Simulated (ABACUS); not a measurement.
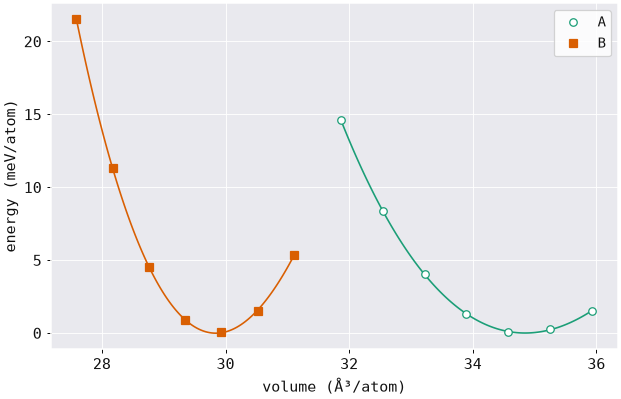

The figure compares two calculations of the energy against volume, each curve from its own zero. The first is for NaI, space group Fm-3m (No. 225).

The cell holds 2 atoms.

Computed with ABACUS 3.10.1: DFT in plane waves or numerical atomic orbitals with pseudopotentials, no spin polarisation; energies at scaled volumes of the given cell, shape and fractions fixed, counted from the fit's minimum, third-order Birch-Murnaghan fit. Level: PBE.

| setting | value |
| --- | --- |
| k mesh | 7×7×7 |
| occupations | Fermi–Dirac |
| smearing width | 0.05 eV |
| potentials | PseudoDojo NC SR 0.4.1 PBE standard |
| wave cutoff | 1361 eV |
| density cutoff | 5442 eV |
| program settings | basis DZP |

In the second, Na is replaced by Ag on all its sites, which gives AgI in the same structure. The second calculation uses k mesh 8×8×8.

**Which of A and B is the second calculation, and what did the change do?**

B. The equilibrium volume falls from 34.85 to 29.84 Å³/atom (−14 %) and the bulk modulus rises from 15.5 to 34.6 GPa (+123 %).

For both, limits of the calculation: home made orbitals.

V0 and the bulk modulus come from third-order Birch–Murnaghan fits.

Timing: 16 timed runs behind this (PBE equation of state; inputs of 2 atoms) needed 4.4 to 38 s of wall time each (median 5.2 s), on 4 MPI ranks of AMD EPYC 7B13 (Zen 3) or Intel Xeon at 2.6 GHz (Ice Lake). Launch command: `OMP_NUM_THREADS=1 mpirun -np 4 abacus > log`. The hosts were shared with other jobs, which can slow a run.
